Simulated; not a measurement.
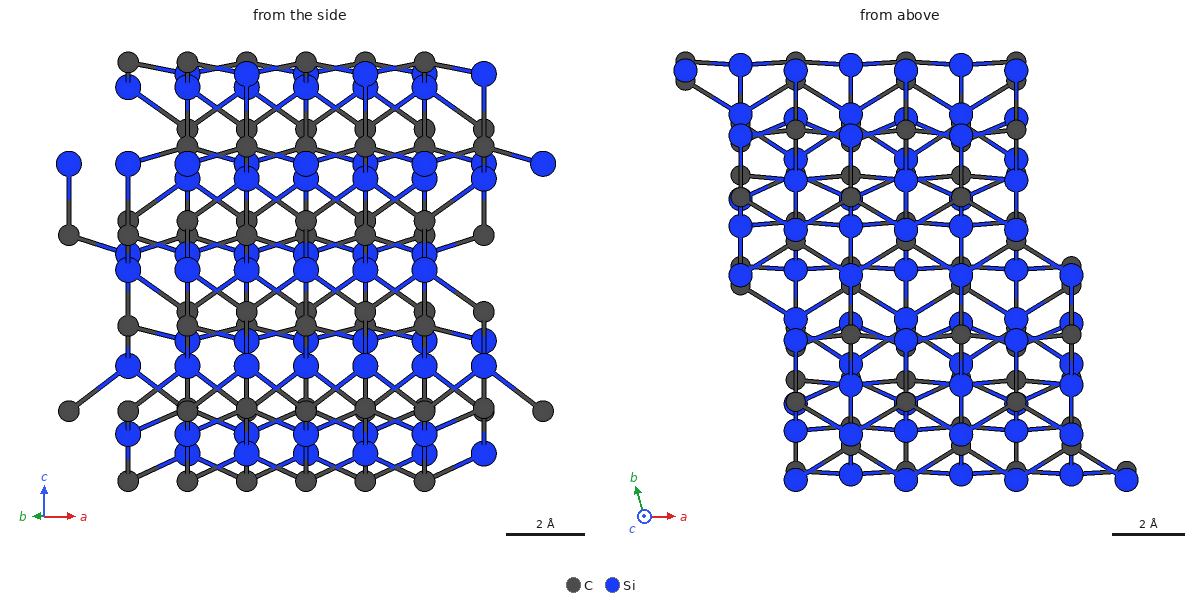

A ball-and-stick picture of a periodic slab, seen from the side and from above. The surface normal points up in side views; the vacuum is left out. 3×2 cells are drawn in the plane, with atoms at the edges repeated.

The cell holds 10 Si, 10 C. The slab was cut from bulk SiC (P6_3mc).

### Estimate the thickness.

About 11 Å from the lowest to the highest atom.

### Which (hkl) is this?

(1 0 1).

Calculation details: unnamed code, DFT r2SCAN, scalar-relativistic, plane waves, PAW; an energy cutoff of 500 eV, a 9×5×1 mesh of k-points, Gaussian smearing of 0.05 eV, no spin polarisation.

### What work functions does the calculation give?

5.39 eV at the top and 5.36 eV at the bottom.

Starting structure: a structure based on an entry of the Crystallography Open Database, from which, or from its relaxed cell, a slab was cut. The atoms were relaxed in a fixed cell with the program, DFT r2SCAN, scalar-relativistic, plane waves, PAW.

Run time: the r2SCAN relaxation behind this (20 atoms in its input) took 27 min (wall time) on 2 threads of Arm Neoverse V2, with a peak memory of 2.1 GiB. The host was shared, so the time is rough. The program was a development build.
